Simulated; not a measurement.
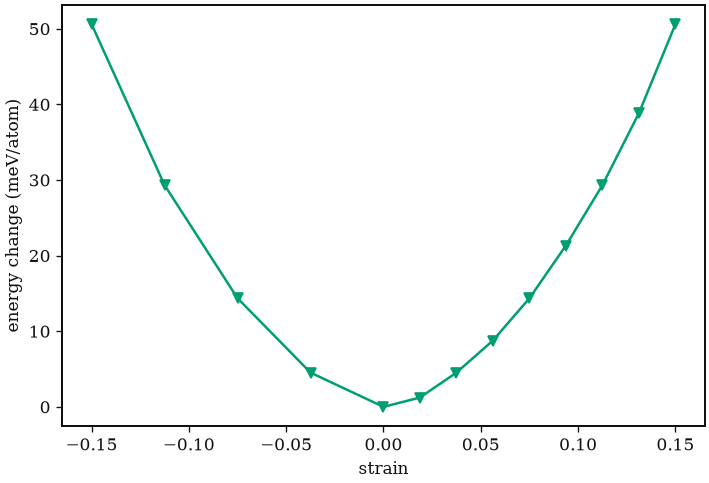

The figure shows the energy change against strain.

Method: homogeneous strain of a crystal along one Voigt pattern with engineering shear, fractional coordinates fixed, by plane-wave density functional theory with PAW datasets, free energies less that of the undisturbed cell, pressure positive in compression; scalar-relativistic. Level: LDA, no spin polarisation.

Question: For which of these solids was it computed?
A. Mo, Im-3m (No. 229), 15.5 Å³/atom, strain pattern [1, 0, 0, 0, 0, 0]
B. BAs, F-43m (No. 216), 13.6 Å³/atom, strain pattern [1, 0, 0, 0, 0, 0]
C. Si, I4/mmm (No. 139), 14.0 Å³/atom, strain pattern [0, 0, 0, 0, 0, 1]

Answer: C, Si: energy change from 0.00 meV/atom to 50.62 meV/atom. The others give: BAs, energy change from −2.19 meV/atom to 31.03 meV/atom; Mo, energy change from −5 meV/atom to 256 meV/atom.

For BAs, limits of the calculation: reference crystal is not relaxed.

For Mo, limits of the calculation: reference crystal is not relaxed.

For Si, limits of the calculation: reference crystal is not relaxed.

Timing: 29 of the runs behind this (LDA single point) needed 1.5 to 27 s of wall time each (median 15 s), on one thread of Intel Xeon at 2.7 GHz. Launch command: `dft run input.yaml --threads 1 --pin off --max-ram 2560MiB --backend cpu --events-out ev --progress --plain --runs-dir out`. The hosts were shared with other jobs. The program was a development build.
